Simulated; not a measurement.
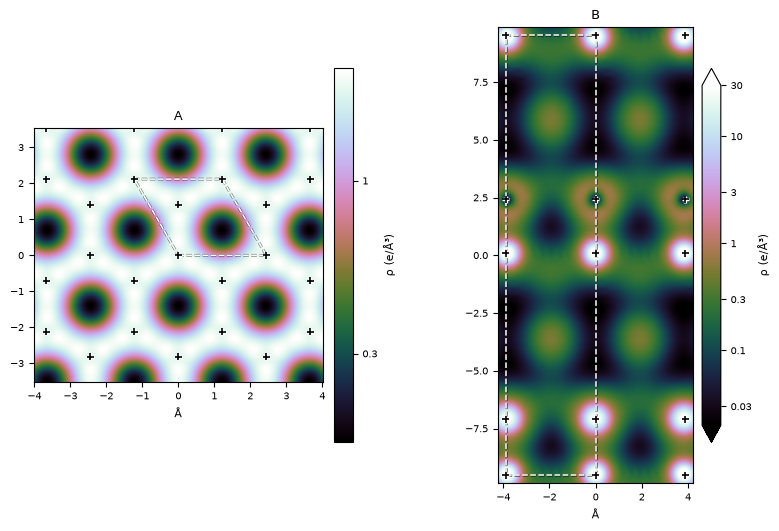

The valence pseudo-density of 2 systems, each on a plane through atoms (crosses mark nuclei in the plane).

Level of theory: DFT LDA, scalar-relativistic, plane waves, PAW.

System 1: C, the (001) plane of the conventional cell. Space group R-3m.

```cif
data_structure
_symmetry_space_group_name_H-M 'P 1'
_symmetry_Int_Tables_number 1
_cell_length_a 2.4450
_cell_length_b 2.4450
_cell_length_c 9.9180
_cell_angle_alpha 90.000
_cell_angle_beta 90.000
_cell_angle_gamma 120.000
_cell_volume 51.35
loop_
_atom_site_label
_atom_site_type_symbol
_atom_site_fract_x
_atom_site_fract_y
_atom_site_fract_z
_atom_site_occupancy
C1 C 0.66667 0.33333 0.16676 1
C2 C 0.33333 0.66667 0.50010 1
C3 C 0.00000 0.00000 0.83343 1
C4 C 0.00000 0.00000 0.16657 1
C5 C 0.66667 0.33333 0.49990 1
C6 C 0.33333 0.66667 0.83324 1
```

System 2: Ga2AsP, the (010) plane of the conventional cell. Space group R3m; a structure from a database of computed crystals, not necessarily the ambient phase.

```
CELL_PARAMETERS angstrom
3.88572 0.00000 0.00000
-1.94286 3.36513 0.00000
0.00000 0.00000 19.04888
ATOMIC_POSITIONS crystal
Ga 0.66667 0.33333 0.33090
Ga 0.33333 0.66667 0.66423
Ga 0.00000 0.00000 0.99756
Ga 0.33333 0.66667 0.16919
Ga 0.00000 0.00000 0.50252
Ga 0.66667 0.33333 0.83586
P 0.33333 0.66667 0.29178
P 0.00000 0.00000 0.62511
P 0.66667 0.33333 0.95845
As 0.00000 0.00000 0.12480
As 0.66667 0.33333 0.45813
As 0.33333 0.66667 0.79147
```

### Match each panel to its system.

Panel A is system 1, C: the plane holds C. C–C (1.41 Å): the density is about 2.1 e/Å³ at the midpoint. Panel B is system 2, Ga2AsP: the plane holds Ga, P and As. Ga–P (2.34 Å): ρ is about 0.57 e/Å³ halfway.

Wall time of the runs: LDA single point (2 atoms), 63 s on one thread of AMD EPYC (Zen 3); LDA cell relaxation (4 atoms), 8.1 min on one thread of Intel Xeon at 2.5 GHz (Skylake/Cascade Lake). Launch command: `dft run input.yaml --threads 1 --pin off --max-ram 2560MiB --backend cpu --events-out ev --progress --plain --runs-dir out`. The times give a sense of scale, and aren't a controlled comparison. The hosts were shared, so the times are rough. The program was a development build.
